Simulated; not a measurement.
# Geometry relaxation, with input and output: Si₁₆TeO₃₁ (charge +1) (part 1 of 3)

System: Si₁₆TeO₃₁ (defect cell, 48 atoms in the cell, total charge +1).
Method: DFT PBE, scalar-relativistic, plane waves, PAW, spin-polarised.

The structure derives from a Materials Project entry. It belongs to a series of runs on one base structure; here: Te on a O site (a), charge +1, atoms relaxed at the host's cell. Figures and captions count atoms from 1; the log counts them from 0 in places.

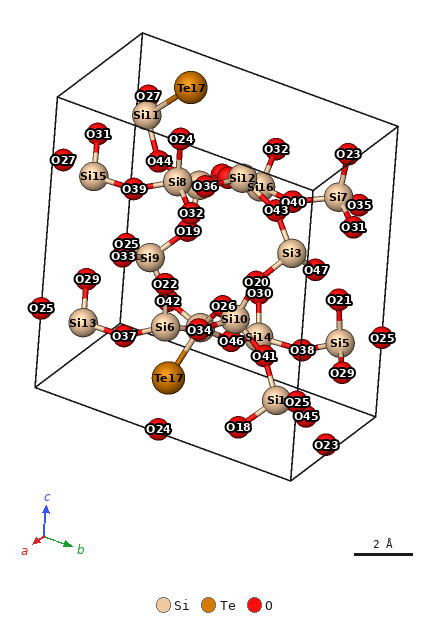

**Figure 1.** The starting structure (ball-and-stick view of the cell of the calculation, seen slightly off an axis; atoms are numbered from 1 in the order of the input). An atom can appear more than once, as a periodic image.

Results in brief

| quantity | value |
| --- | --- |
| outcome | converged |
| electrons treated | 265 |
| free energy | −34797.7738 eV |
| Fermi energy | 2.183 eV |
| gap on the k-point mesh | 1.09 eV |
| net moment of the cell | 1.00 μB |
| integrated absolute moment | 1.09 μB |
| final volume | 754.84 Å³ |
| largest force (length of the vector) at the end | 0.019 eV/Å |
| hardware | 4 threads of INTEL XEON PLATINUM @ 2.30GHz (Emerald Rapids), 24 GiB of memory available, shared host |
| wall time | 6.3 min (CPU time 25 min) |
| peak memory | 3.1 GiB |

Remarks

The cell is charged and computed with a neutralising background, so its energy and pressure depend on the cell and aren't those of a real crystal.

Input
```yaml
crystal:
  lattice:
    - [2.5030068219, 8.4041402424, -4.4607180527]
    - [2.5030068219, -8.4041402424, -4.4607180527]
    - [-10.094012718, 0.0, 0.0470850253]
  atoms:
    - { symbol: Si, position: [0.8048206989, 0.8635152281, 0.1905680287] }
    - { symbol: Si, position: [0.3332338419, 0.4082048133, 0.1903138873], spin: 0.333 }
    - { symbol: Si, position: [0.822723316, 0.8840056439, 0.7071524655] }
    - { symbol: Si, position: [0.2860669174, 0.3486521388, 0.6506694094] }
    - { symbol: Si, position: [0.3822155391, 0.959548578, 0.3247958432] }
    - { symbol: Si, position: [0.8810898972, 0.4422377023, 0.3248011933] }
    - { symbol: Si, position: [0.3694608217, 0.9072088213, 0.8080794516] }
    - { symbol: Si, position: [0.8682372032, 0.442161711, 0.8220293424] }
    - { symbol: Si, position: [0.199713454, 0.1561047755, 0.3208118028] }
    - { symbol: Si, position: [0.715661543, 0.6545992432, 0.3831022773] }
    - { symbol: Si, position: [0.2011700403, 0.101994615, 0.7931570103], spin: 0.333 }
    - { symbol: Si, position: [0.6830669673, 0.6317348181, 0.8539559343] }
    - { symbol: Si, position: [0.6097474795, 0.0451182201, 0.1517124695] }
    - { symbol: Si, position: [0.1120057541, 0.565702949, 0.1589711472] }
    - { symbol: Si, position: [0.6084441818, 0.042569687, 0.6539141731] }
    - { symbol: Si, position: [0.1007618894, 0.525531121, 0.6609366662] }
    - { symbol: Te, position: [0.4555162095, 0.3387355473, 0.0216499498], spin: 0.333 }
    - { symbol: O, position: [0.756887465, 0.7109964374, 0.0381712128] }
    - { symbol: O, position: [0.2777649249, 0.3146668762, 0.4822802641] }
    - { symbol: O, position: [0.8196472756, 0.7553921286, 0.566616631] }
    - { symbol: O, position: [0.4514370896, 0.962780654, 0.4907522979] }
    - { symbol: O, position: [0.9569023418, 0.4509519847, 0.4915653393] }
    - { symbol: O, position: [0.4476173926, 0.9551315865, 0.9886040836] }
    - { symbol: O, position: [0.9491760299, 0.4657802066, 0.9946575608] }
    - { symbol: O, position: [0.0087077176, 1.003044576, 0.2753371302] }
    - { symbol: O, position: [0.5134906486, 0.542359066, 0.3465242266] }
    - { symbol: O, position: [0.0214305835, 1.0477314594, 0.8034015384] }
    - { symbol: O, position: [0.4762403436, 0.5135944307, 0.7718812109] }
    - { symbol: O, position: [0.5391839994, 0.0237377231, 0.278557553] }
    - { symbol: O, position: [0.0392100008, 0.5315110372, 0.2827959677] }
    - { symbol: O, position: [0.5287286172, 0.0206743364, 0.7757506977] }
    - { symbol: O, position: [0.0222365481, 0.5490912447, 0.7815569925] }
    - { symbol: O, position: [0.3221746931, 0.0882108053, 0.3304034176] }
    - { symbol: O, position: [0.7866592073, 0.5414888196, 0.3268348112] }
    - { symbol: O, position: [0.2207432575, -0.0582926609, 0.7586972849] }
    - { symbol: O, position: [0.7479423513, 0.512223715, 0.8015897938] }
    - { symbol: O, position: [0.7443038185, 0.2450286908, 0.1996609679] }
    - { symbol: O, position: [0.2208210238, 0.7679472566, 0.2035149253] }
    - { symbol: O, position: [0.7505339762, 0.2411155095, 0.706028275] }
    - { symbol: O, position: [0.2750604687, 0.7045572903, 0.7064510658] }
    - { symbol: O, position: [0.7471194879, 0.7860066575, 0.3056973845] }
    - { symbol: O, position: [0.1997721275, 0.2371076758, 0.198862303] }
    - { symbol: O, position: [0.7572326716, 0.7913161812, 0.8105089343] }
    - { symbol: O, position: [0.2234167039, 0.1671879187, 0.6609373446] }
    - { symbol: O, position: [0.7074176459, 0.950311121, 0.1415706345] }
    - { symbol: O, position: [0.2361488643, 0.4999130128, 0.153014928] }
    - { symbol: O, position: [0.7000123408, 0.9414963601, 0.641781162] }
    - { symbol: O, position: [0.1480486297, 0.389308286, 0.6693730092] }
  host:
    lattice:
      - [5.047006359, 0.0, -0.0235425127]
      - [0.0, 8.4041402424, 0.0]
      - [-2.5030068219, 0.0, 4.4607180527]
    atoms:
      - { symbol: Si, position: [0.5936990213, 0.938554051, 0.3289204117] }
      - { symbol: Si, position: [0.4063009787, 0.438554051, 0.6710795883] }
      - { symbol: Si, position: [0.2645820674, 0.0639487026, 0.6707365212] }
      - { symbol: Si, position: [0.7354179326, 0.5639487026, 0.3292634788] }
      - { symbol: O, position: [0.9038897726, 0.0406404992, 0.4347985122] }
      - { symbol: O, position: [0.0961102274, 0.5406404992, 0.5652014878] }
      - { symbol: O, position: [0.3356310722, 0.001165552, -0.0002308306] }
      - { symbol: O, position: [0.5311231923, 0.4619397877, 0.4352408316] }
      - { symbol: O, position: [0.3431445869, 0.2512524076, 0.6863918889] }
      - { symbol: O, position: [0.6643689278, 0.501165552, 1.0002308306] }
      - { symbol: O, position: [0.4688768077, 0.9619397877, 0.5647591684] }
      - { symbol: O, position: [0.6568554131, 0.7512524076, 0.3136081111] }
total_charge: 1
basis:
  ecutwfc: 420
  xc_grid: 2
kpoints:
  mp_grid: { grid: [2, 2, 2], shift: [0.5, 0.5, 0.5] }
hamiltonian:
  xc: pbe
scf:
  occupations: { method: gaussian, width: 0.01 }
output:
  forces: true
  stress: false
  eigenvalues: true
  populations: true
  charged_corrections:
    defect_position: [0.30292099, 0.26228049, 0.04805511]
    epsilon: [[3.9657, 0.0, 0.0003], [0.0, 4.0223, 0.0], [0.0003, 0.0, 4.0022]]
  write_density: true
  write_potential: true
  elf: true
  volumetric_format: npy
magnetization:
  spin_polarized: true
relax:
  adjacent_minimum: "off"
  f_tol: 0.025
  max_steps: 45
```

Run as:
```bash
dft run input.yaml --threads 4 --pin off --max-ram 10240MiB --backend cpu --events-out ev --progress --plain --runs-dir out
```

Log
```
Engine: dft, x86_64-unknown-linux-gnu
Pseudopotentials: kind: paw
Pseudopotential: Si, paw, valence charge 4, recommended cutoff 420 eV (normal), Si.paw
Pseudopotential: Te, paw, valence charge 16, recommended cutoff 420 eV (normal), Te.paw
Pseudopotential: O, paw, valence charge 6, recommended cutoff 420 eV (normal), O.paw
Functional definition: PBE
  parameter kappa = 0.804
  parameter beta = 0.06672455060314922
  exchange = pbe_x(kappa = kappa, mu = beta*pi^2/3)
  correlation = pbe_c(beta = beta)
Crystal: 48 atoms, lattice volume = 754.838 Å³
Basis set: ecut = 420 eV, 14731 PW (Γ), exchange–correlation on 144×144×144 points (8 copies of the dense FFT grid, shifted against one another)
Bands: 181, of which v1, the nominal top of the filled ones, is band 133 counted from 1 (132 counted from 0)
Symmetry: 1 space group operations
Space group: P1 (ITA 1), of the structure as read, at distance tolerance 9.1e-5 Å
Magnetic group: BNS 1.1 (UNI 1), of the structure as read, at distance tolerance 9.1e-5 Å
k-points: 4 of 8 (time reversal used)
Non-local potential: Si, projectors of the file, l = 0: 2, l = 1: 2, l = 2: 2
Non-local potential: Te, projectors of the file, l = 0: 2, l = 1: 2, l = 2: 2, l = 3: 2
Non-local potential: O, projectors of the file, l = 0: 2, l = 1: 2, l = 2: 1
PAW form: soft (Blöchl's): semilocal exchange-correlation on the pseudo side does not see the compensation charge
PAW one-centre angular grid: Si, 110 points (default); XC on 64 Gauss nodes
PAW one-centre angular grid: Te, 590 points (default); XC on 64 Gauss nodes
PAW one-centre angular grid: O, 110 points (default); XC on 64 Gauss nodes
Initial density: superposition of atomic densities (chi_scale 0.1, normalization cell, long waves kept (reshape's long-wave potential 0.72 eV rms))
Starting moments: Σ|m| = 0.999 μB on 3 of 48 sites
Initial wavefunctions: pseudopotential atomic-orbital guess
Functional: x = pbe(κ = 0.804, μ = 0.2195149727645171), c = pbe(β = 0.06672455060314922)
SCF iter   1: F=—  HF=-34826.941872 eV  |F-HF|=—  |Δ(HF+E_count)|=         —  Δρ=5.75e-2 (↑5.63e-2 ↓5.75e-2)  dr2=9.95e1  dr2_m=9.96e-2  M=0.045 μB ∫|m|=0.173 μB  β_m=0.30  ethr=3.10e-3  ⟨swp⟩=7.0  Hψ=7041  notcnv=0  defer=57
preconditioner: auto → Kerker (q_TF=auto, 2.292 Å⁻¹)  [metal: Δε(μ)=0.001 eV  Ē_g=17.113 eV  σ=0.010 eV  W_gap=0.05  n_scr=162 (ndim 8)  ℏωp=21.6 eV  f_vac=0.147  D(μ)=97.72/eV (n_scr^D=1450)]
spin=Collinear: Kerker preconditioning applied to the charge; magnetization (m = ρ↑ − ρ↓) channel mixes plain (no charge-response kernel on spin).
SCF iter   2: F=—  HF=-34806.798376 eV  |F-HF|=—  |Δ(HF+E_count)|=    2.01e1  Δρ=3.12e-2 (↑3.02e-2 ↓3.12e-2)  dr2=3.63e1  dr2_m=4.88e-2  M=0.081 μB ∫|m|=0.181 μB  β_m=0.30  ethr=3.10e-3  ⟨swp⟩=3.0  Hψ=2737  notcnv=0  defer=330
SCF iter   3: F=—  HF=-34798.714566 eV  |F-HF|=—  |Δ(HF+E_count)|=    8.08e0  Δρ=1.73e-2 (↑1.56e-2 ↓1.73e-2)  dr2=1.14e1  dr2_m=3.43e-2  M=0.262 μB ∫|m|=0.336 μB  β_m=0.30  ethr=3.10e-3  ⟨swp⟩=3.0  Hψ=2290  notcnv=0  defer=330
SCF iter   4: F=—  HF=-34797.799121 eV  |F-HF|=—  |Δ(HF+E_count)|=   9.15e-1  Δρ=1.21e-2 (↑1.09e-2 ↓1.21e-2)  dr2=7.09e0  dr2_m=1.85e-2  M=0.320 μB ∫|m|=0.371 μB  β_m=0.30  ethr=3.10e-3  ⟨swp⟩=2.0  Hψ=1722  notcnv=0  defer=334
SCF iter   5: F=—  HF=-34797.164958 eV  |F-HF|=—  |Δ(HF+E_count)|=   6.34e-1  Δρ=8.09e-3 (↑5.06e-3 ↓8.09e-3)  dr2=1.35e0  dr2_m=7.53e-2  M=0.868 μB ∫|m|=0.899 μB  β_m=0.30  ethr=2.68e-3  ⟨swp⟩=3.8  Hψ=2002  notcnv=0  defer=334
SCF iter   6: F=—  HF=-34797.147862 eV  |F-HF|=—  |Δ(HF+E_count)|=   1.71e-2  Δρ=6.16e-3 (↑3.28e-3 ↓6.16e-3)  dr2=8.66e-1  dr2_m=5.91e-2  M=1.000 μB ∫|m|=1.027 μB  β_m=0.30  ethr=5.09e-4  ⟨swp⟩=2.9  Hψ=1731  notcnv=0  defer=332
SCF iter   7: F=—  HF=-34797.202780 eV  |F-HF|=—  |Δ(HF+E_count)|=   5.49e-2  Δρ=3.22e-3 (↑3.22e-3 ↓2.68e-3)  dr2=2.31e-1  dr2_m=3.23e-2  M=1.000 μB ∫|m|=1.027 μB  β_m=0.30  ethr=3.27e-4  ⟨swp⟩=4.0  Hψ=2312  notcnv=0  defer=332
SCF iter   8: F=—  HF=-34797.230539 eV  |F-HF|=—  |Δ(HF+E_count)|=   2.78e-2  Δρ=2.68e-3 (↑2.68e-3 ↓1.74e-3)  dr2=9.67e-2  dr2_m=2.07e-2  M=1.000 μB ∫|m|=1.040 μB  β_m=0.30  ethr=8.71e-5  ⟨swp⟩=3.2  Hψ=2027  notcnv=0  defer=329
SCF iter   9: F=—  HF=-34797.282838 eV  |F-HF|=—  |Δ(HF+E_count)|=   5.23e-2  Δρ=1.91e-3 (↑1.91e-3 ↓1.21e-3)  dr2=4.05e-2  dr2_m=1.24e-2  M=1.000 μB ∫|m|=1.045 μB  β_m=0.30  ethr=3.65e-5  ⟨swp⟩=3.0  Hψ=2484  notcnv=0  defer=337
SCF iter  10: F=—  HF=-34797.314199 eV  |F-HF|=—  |Δ(HF+E_count)|=   3.14e-2  Δρ=1.40e-3 (↑1.40e-3 ↓8.54e-4)  dr2=1.70e-2  dr2_m=7.39e-3  M=1.000 μB ∫|m|=1.052 μB  β_m=0.30  ethr=1.53e-5  ⟨swp⟩=3.0  Hψ=1981  notcnv=0  defer=337
Mixer restart at iter 10: flushing history
spin-set hold released at iteration 10 (site moments contracting): the magnetisation degrees of freedom join the quasi-Newton model from the next iteration; the mixer history was flushed
SCF iter  11: F=—  HF=-34797.324611 eV  |F-HF|=—  |Δ(HF+E_count)|=   1.04e-2  Δρ=1.05e-3 (↑1.05e-3 ↓6.63e-4)  dr2=1.22e-2  dr2_m=4.27e-3  M=1.000 μB ∫|m|=1.058 μB  β_m=0.65  ethr=6.43e-6  ⟨swp⟩=2.5  Hψ=1765  notcnv=0  defer=337
preconditioner: auto → Resta (q_TF=auto, 2.292 Å⁻¹)  ε∞=2.8  [insulator: Δε(μ)=0.503 eV  Ē_g=15.979 eV  σ=0.010 eV  W_gap=1.00  n_scr=162 (ndim 8)  ℏωp=21.6 eV  f_vac=0.248  D(μ)=0.00/eV (n_scr^D=0)  ε∞_Penn≈2.8]
spin=Collinear: Resta preconditioning applied to the charge; magnetization (m = ρ↑ − ρ↓) channel mixes plain (no charge-response kernel on spin).
SCF iter  12: F=—  HF=-34797.342029 eV  |F-HF|=—  |Δ(HF+E_count)|=   1.74e-2  Δρ=1.69e-4 (↑1.69e-4 ↓1.53e-4)  dr2=1.58e-3  dr2_m=1.73e-5  M=1.000 μB ∫|m|=1.081 μB  β_m=0.78  ethr=4.62e-6  ⟨swp⟩=3.5  Hψ=2977  notcnv=0  defer=337
SCF iter  13: F=—  HF=-34797.342389 eV  |F-HF|=—  |Δ(HF+E_count)|=   3.59e-4  Δρ=1.52e-4 (↑1.34e-4 ↓1.52e-4)  dr2=5.80e-4  dr2_m=7.10e-6  M=1.000 μB ∫|m|=1.083 μB  β_m=0.72  ethr=5.97e-7  ⟨swp⟩=2.0  Hψ=2275  notcnv=0  defer=339
SCF iter  14: F=—  HF=-34797.342316 eV  |F-HF|=—  |Δ(HF+E_count)|=   7.22e-5  Δρ=2.87e-5 (↑2.77e-5 ↓2.87e-5)  dr2=2.57e-5  dr2_m=7.61e-7  M=1.000 μB ∫|m|=1.082 μB  β_m=0.79  ethr=2.19e-7  ⟨swp⟩=2.0  Hψ=2175  notcnv=0  defer=339
SCF iter  15: F=—  HF=-34797.342322 eV  |F-HF|=—  |Δ(HF+E_count)|=   5.58e-6  Δρ=1.97e-5 (↑1.84e-5 ↓1.97e-5)  dr2=8.07e-6  dr2_m=5.84e-8  M=1.000 μB ∫|m|=1.082 μB  β_m=0.70  ethr=5.90e-9  ⟨swp⟩=24.0  Hψ=15881  notcnv=0
SCF iter  16: F=-34797.342321 eV  HF=-34797.342321 eV  |F-HF|=7.83e-8  |Δ(HF+E_count)|=   1.28e-6  Δρ=4.82e-6 (↑4.13e-6 ↓4.82e-6)  dr2=5.68e-7  dr2_m=1.87e-8  M=1.000 μB ∫|m|=1.082 μB  ethr=3.05e-9  ⟨swp⟩=11.5  Hψ=11485  notcnv=0
SCF 1 converged in 16 iterations: F = -34797.342321 eV  dr2 = 5.68e-7
  greatest PAW one-centre occupation: 0.998 electrons in one spin orbital (limit 2), on the Te atom at site 16 (counted from 0), in its partial waves of l = 2
relax step   1: F+E_penalty+E_count = -34797.34232069 eV  Δ(F+E_penalty+E_count) = +0.000e0 eV  max|allowed force component| = 2.223e0 eV/Å  Δτ_max = 0.0000 Å  (16 SCF iters, dr2 threshold 1.56e-5 eV, accepted)
Initial density: handed on by an earlier stage of this run
Starting moments: Σ|m| = 0.999 μB on 3 of 48 sites; this step starts from the density that it was given
Initial wavefunctions: those handed on with the density
iter 1 solved again at ethr=1.49e-4 eV; its pass at ethr=3.10e-3 eV (dr2=3.95e-1 eV) is discarded
SCF iter   1: F=—  HF=-34797.661087 eV  |F-HF|=—  |Δ(HF+E_count)|=         —  Δρ=3.98e-3 (↑2.31e-3 ↓3.98e-3)  dr2=3.53e-1  dr2_m=1.38e-2  M=1.000 μB ∫|m|=1.089 μB  β_m=0.30  ethr=1.49e-4  ⟨swp⟩=2.0  Hψ=5144  notcnv=0  defer=340
preconditioner: auto → Resta (q_TF=auto, 2.292 Å⁻¹)  ε∞=2.8  [insulator: Δε(μ)=0.951 eV  Ē_g=15.953 eV  σ=0.010 eV  W_gap=1.00  n_scr=162 (ndim 8)  ℏωp=21.6 eV  f_vac=0.245  D(μ)=0.00/eV (n_scr^D=0)  ε∞_Penn≈2.8]
spin=Collinear: Resta preconditioning applied to the charge; magnetization (m = ρ↑ − ρ↓) channel mixes plain (no charge-response kernel on spin).
SCF iter   2: F=—  HF=-34797.589286 eV  |F-HF|=—  |Δ(HF+E_count)|=   7.18e-2  Δρ=2.37e-3 (↑1.33e-3 ↓2.37e-3)  dr2=1.01e-1  dr2_m=6.90e-3  M=1.000 μB ∫|m|=1.089 μB  β_m=0.47  ethr=1.33e-4  ⟨swp⟩=3.0  Hψ=2260  notcnv=0  defer=340
SCF iter   3: F=—  HF=-34797.570492 eV  |F-HF|=—  |Δ(HF+E_count)|=   1.88e-2  Δρ=4.88e-4 (↑4.61e-4 ↓4.88e-4)  dr2=2.16e-3  dr2_m=6.96e-4  M=1.000 μB ∫|m|=1.088 μB  β_m=0.65  ethr=3.82e-5  ⟨swp⟩=4.0  Hψ=2309  notcnv=0  defer=340
SCF iter   4: F=—  HF=-34797.572179 eV  |F-HF|=—  |Δ(HF+E_count)|=   1.69e-3  Δρ=1.98e-4 (↑1.84e-4 ↓1.98e-4)  dr2=7.69e-4  dr2_m=2.92e-5  M=1.000 μB ∫|m|=1.088 μB  β_m=0.59  ethr=8.17e-7  ⟨swp⟩=3.0  Hψ=2566  notcnv=0  defer=340
iter 5 did not close the SCF: its close was put off for a magnetic moment that had not settled (scf_convergence_deferred on its scf_iter line)
SCF iter   5: F=-34797.572136 eV  HF=-34797.572126 eV  |F-HF|=9.96e-6  |Δ(HF+E_count)|=   5.32e-5  Δρ=3.91e-5 (↑3.50e-5 ↓3.91e-5)  dr2=3.81e-5  dr2_m=2.83e-6  M=1.000 μB ∫|m|=1.088 μB  β_m=0.75  ethr=3.77e-8  ⟨swp⟩=21.0  Hψ=15893  notcnv=0
SCF iter   6: F=-34797.572143 eV  HF=-34797.572143 eV  |F-HF|=2.71e-7  |Δ(HF+E_count)|=   1.72e-5  Δρ=1.44e-5 (↑1.19e-5 ↓1.44e-5)  dr2=5.14e-6  dr2_m=2.11e-7  M=1.000 μB ∫|m|=1.088 μB  ethr=1.44e-8  ⟨swp⟩=11.2  Hψ=11829  notcnv=0
SCF 2 converged in 6 iterations: F = -34797.572143 eV  dr2 = 5.14e-6
[... from here on the iterations of each SCF are left out, up to the last one ...]
relax step   2: F+E_penalty+E_count = -34797.57214308 eV  Δ(F+E_penalty+E_count) = -2.298e-1 eV  max|allowed force component| = 7.915e-1 eV/Å  Δτ_max = 0.1439 Å  (6 SCF iters, dr2 threshold 1.00e-4 eV, accepted)
[... from here on the SCF iterations and repeated set-up lines of each step are left out, up to the last step ...]
SCF 3 converged in 7 iterations: F = -34797.681729 eV  dr2 = 3.43e-6
relax step   3: F+E_penalty+E_count = -34797.68172890 eV  Δ(F+E_penalty+E_count) = -1.096e-1 eV  max|allowed force component| = 3.435e-1 eV/Å  Δτ_max = 0.2000 Å  (7 SCF iters, dr2 threshold 3.92e-5 eV, accepted)
SCF 4 converged in 8 iterations: F = -34797.717316 eV  dr2 = 2.22e-7
relax step   4: F+E_penalty+E_count = -34797.71731643 eV  Δ(F+E_penalty+E_count) = -3.559e-2 eV  max|allowed force component| = 2.051e-1 eV/Å  Δτ_max = 0.1209 Å  (8 SCF iters, dr2 threshold 1.50e-5 eV, accepted)
SCF 5 converged in 6 iterations: F = -34797.737511 eV  dr2 = 9.93e-7
relax step   5: F+E_penalty+E_count = -34797.73751105 eV  Δ(F+E_penalty+E_count) = -2.019e-2 eV  max|allowed force component| = 1.354e-1 eV/Å  Δτ_max = 0.0633 Å  (6 SCF iters, dr2 threshold 7.92e-6 eV, accepted)
SCF 6 converged in 9 iterations: F = -34797.758705 eV  dr2 = 7.74e-8
relax step   6: F+E_penalty+E_count = -34797.75870533 eV  Δ(F+E_penalty+E_count) = -2.119e-2 eV  max|allowed force component| = 1.131e-1 eV/Å  Δτ_max = 0.1886 Å  (9 SCF iters, dr2 threshold 6.54e-6 eV, accepted)
SCF 7 converged in 6 iterations: F = -34797.764704 eV  dr2 = 1.31e-6
relax step   7: F+E_penalty+E_count = -34797.76470433 eV  Δ(F+E_penalty+E_count) = -5.999e-3 eV  max|allowed force component| = 6.723e-2 eV/Å  Δτ_max = 0.0419 Å  (6 SCF iters, dr2 threshold 5.57e-6 eV, accepted)
SCF 8 converged in 6 iterations: F = -34797.765343 eV  dr2 = 7.32e-7
relax step   8: F+E_penalty+E_count = -34797.76534310 eV  Δ(F+E_penalty+E_count) = -6.388e-4 eV  max|allowed force component| = 1.357e-1 eV/Å  Δτ_max = 0.0224 Å  (6 SCF iters, dr2 threshold 1.60e-6 eV, accepted)
SCF 9 converged in 7 iterations: F = -34797.769284 eV  dr2 = 1.38e-6
relax step   9: F+E_penalty+E_count = -34797.76928434 eV  Δ(F+E_penalty+E_count) = -3.941e-3 eV  max|allowed force component| = 1.285e-1 eV/Å  Δτ_max = 0.0660 Å  (7 SCF iters, dr2 threshold 6.51e-6 eV, accepted)
SCF 10 converged in 6 iterations: F = -34797.772440 eV  dr2 = 2.66e-6
relax step  10: F+E_penalty+E_count = -34797.77244034 eV  Δ(F+E_penalty+E_count) = -3.156e-3 eV  max|allowed force component| = 7.232e-2 eV/Å  Δτ_max = 0.0555 Å  (6 SCF iters, dr2 threshold 1.48e-5 eV, accepted)
SCF 11 converged in 6 iterations: F = -34797.773768 eV  dr2 = 3.65e-7
relax step  11: F+E_penalty+E_count = -34797.77376757 eV  Δ(F+E_penalty+E_count) = -1.327e-3 eV  max|allowed force component| = 1.403e-2 eV/Å  Δτ_max = 0.0222 Å  (6 SCF iters, dr2 threshold 1.66e-6 eV, accepted)
iter 1 solved again at ethr=1.38e-10 eV; its pass at ethr=3.10e-3 eV (dr2=3.64e-7 eV) is discarded
SCF iter   1: F=—  HF=-34797.773767 eV  |F-HF|=—  |Δ(HF+E_count)|=         —  Δρ=4.17e-6 (↑4.11e-6 ↓4.17e-6)  dr2=3.65e-7  dr2_m=7.20e-10  M=1.000 μB ∫|m|=1.086 μB  β_m=0.30  ethr=1.38e-10  ⟨swp⟩=1.0  Hψ=3408  notcnv=0
preconditioner: auto → Resta (q_TF=auto, 2.292 Å⁻¹)  ε∞=2.8  [insulator: Δε(μ)=1.086 eV  Ē_g=15.994 eV  σ=0.010 eV  W_gap=1.00  n_scr=162 (ndim 8)  ℏωp=21.6 eV  f_vac=0.246  D(μ)=0.00/eV (n_scr^D=0)  ε∞_Penn≈2.8]
spin=Collinear: Resta preconditioning applied to the charge; magnetization (m = ρ↑ − ρ↓) channel mixes plain (no charge-response kernel on spin).
SCF iter   2: F=—  HF=-34797.773768 eV  |F-HF|=—  |Δ(HF+E_count)|=   4.88e-8  Δρ=2.73e-6 (↑2.71e-6 ↓2.73e-6)  dr2=1.81e-7  dr2_m=4.00e-10  M=1.000 μB ∫|m|=1.086 μB  β_m=0.60  ethr=1.38e-10  ⟨swp⟩=1.0  Hψ=1109  notcnv=0
SCF iter   3: F=-34797.773768 eV  HF=-34797.773768 eV  |F-HF|=1.15e-8  |Δ(HF+E_count)|=   1.27e-7  Δρ=8.14e-7 (↑7.91e-7 ↓8.14e-7)  dr2=2.20e-8  dr2_m=4.54e-11  M=1.000 μB ∫|m|=1.086 μB  ethr=3.77e-11  ⟨swp⟩=8.0  Hψ=8237  notcnv=0
SCF 12 converged in 3 iterations: F = -34797.773768 eV  dr2 = 2.20e-8
relax step  12: F+E_penalty+E_count = -34797.77376766 eV  Δ(F+E_penalty+E_count) = -8.832e-8 eV  max|allowed force component| = 1.408e-2 eV/Å  Δτ_max = 0.0000 Å  (3 SCF iters, accepted)
```
